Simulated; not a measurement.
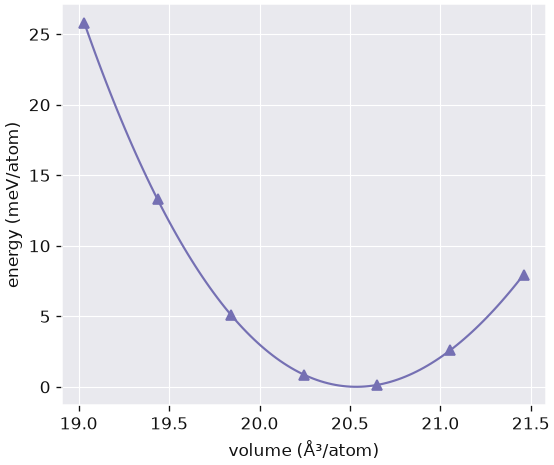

The figure shows the energy against volume for MgSe, space group Fm-3m (No. 225).

Starting cell:
```
Se Mg
1.0
     0.00000    2.72550    2.72550
     2.72550    0.00000    2.72550
     2.72550    2.72550    0.00000
Se Mg
1 1
Direct
  0.50000 0.50000 0.50000
  0.00000 0.00000 0.00000
```

Method: plane-wave DFT, no spin polarisation; energies at scaled volumes of the given cell, shape and fractions fixed, counted from the fit's minimum, third-order Birch-Murnaghan fit. Level: PBE0.

k mesh 4×4×4; occupations Fermi–Dirac; smearing width 0.05 eV; potentials built-in PAW; wave cutoff 420 eV; density cutoff 1680 eV.

This calculation gives: equilibrium volume 20.54 Å³/atom and bulk modulus 65.9 GPa.

Now Se is replaced by S on all its sites, which gives MgS in the same structure. How do these quantities change?

The equilibrium volume falls from 20.54 to 17.60 Å³/atom (−14 %) and the bulk modulus rises from 65.9 to 80.0 GPa (+21 %).

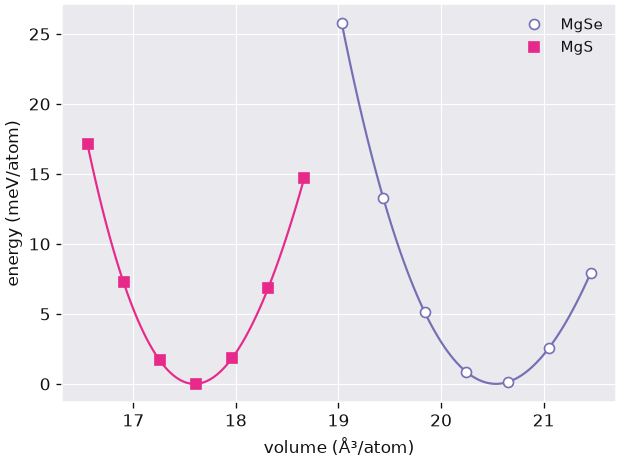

The two results together.

For both, limits of the calculation: coarse k mesh.

V0 and the bulk modulus come from third-order Birch–Murnaghan fits.

Cost: of two timed runs behind this (PBE0 equation of state; inputs of 2 atoms), the shorter took 26 s of wall time and the longer 55 s, on 2 threads of AMD EPYC 7R43 (Zen 3) or Arm Neoverse V1. The hosts were shared with other jobs. The program was a development build.
